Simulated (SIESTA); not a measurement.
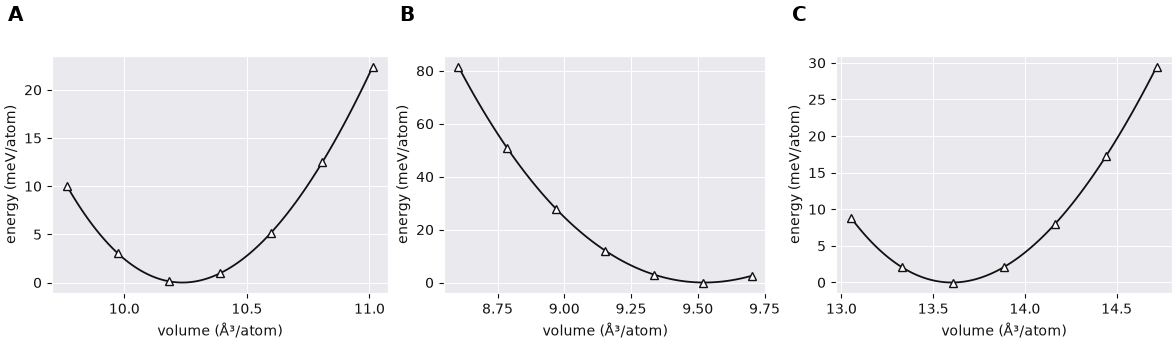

Each panel shows the energy against volume for one of these solids: C, C2/m (No. 12); CaO, Fm-3m (No. 225); MgO₂, R-3m (No. 166).

Computed with SIESTA 5.4.2: DFT in numerical atomic orbitals with pseudopotentials, no spin polarisation; energies at scaled volumes of the given cell, shape and fractions fixed, counted from the fit's minimum, third-order Birch-Murnaghan fit. Level: PBEsol.

Which panel belongs to which solid?

A is MgO₂ (energy from 0.13 meV/atom to 22.40 meV/atom, V0 10.24 Å³/atom, B0 137 GPa); B is C (energy from 0.01 meV/atom to 81.62 meV/atom, V0 9.524 Å³/atom, B0 252 GPa); C is CaO (energy from −0.01 meV/atom to 29.47 meV/atom, V0 13.6 Å³/atom, B0 118 GPa).

For C, limits of the calculation: mulliken charges mean little with such far-reaching orbitals; the atomic fractions, and in a volume scan the shape, are frozen while scaling, which makes layered, chain and framework solids too stiff.

For CaO, limits of the calculation: mulliken charges mean little with such far-reaching orbitals.

For MgO₂, limits of the calculation: mulliken charges mean little with such far-reaching orbitals; the atomic fractions, and in a volume scan the shape, are frozen while scaling, which makes layered, chain and framework solids too stiff.

Run times: 3 timed runs behind this (PBEsol equation of state; inputs of 2 to 3 atoms) needed 3.1 to 6.3 min of wall time each, on one thread of Arm Neoverse V1 or Intel Xeon 6975P-C (Granite Rapids). The hosts were shared with other jobs, which can slow a run.
